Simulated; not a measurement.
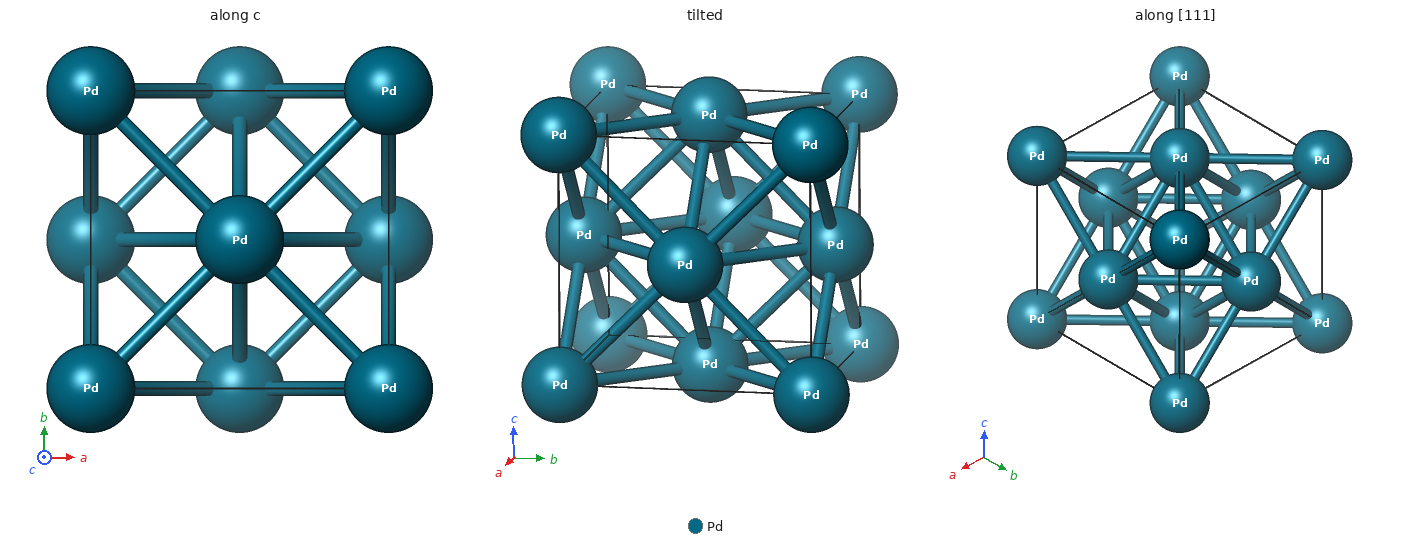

A ball-and-stick rendering, viewed along the c axis, slightly off an axis and along [111]. Lines trace the edges of the drawn cell (a repeat of the simulation cell).

Cell constants: a = 3.89 Å, b = 3.89 Å, c = 3.89 Å, α = 90.00°, β = 88.57°, γ = 90.00°.

Sticks mark Pd–Pd up to 3.04 Å (cut-off distances).

### How many atoms does the cell contain?

4 (palladium), counting shared atoms by their share.

### What extended units do the bonds make?

The bonds build a three-dimensional framework.

### Identify the parent structure behind the distortion.

Strictly the space group is Immm (No. 71, within 0.01 Å). It is a distorted form of a face-centred cubic structure, space group Fm-3m (No. 225) within 0.25 Å: face-centred cubic (Cu type).

Its origin is a structure as deposited in the Crystallography Open Database. The cell was then strained or its atoms displaced on purpose. It went into a calculation with the program.

The PBEsol single point behind this took 19 s on one thread of Arm Neoverse V1, with a peak memory of 0.46 GiB. Launch command: `dft run input.yaml --threads 1 --pin off --max-ram 2560MiB --backend cpu --events-out ev --progress --plain --runs-dir out`. The host was shared, and the program was a development build.
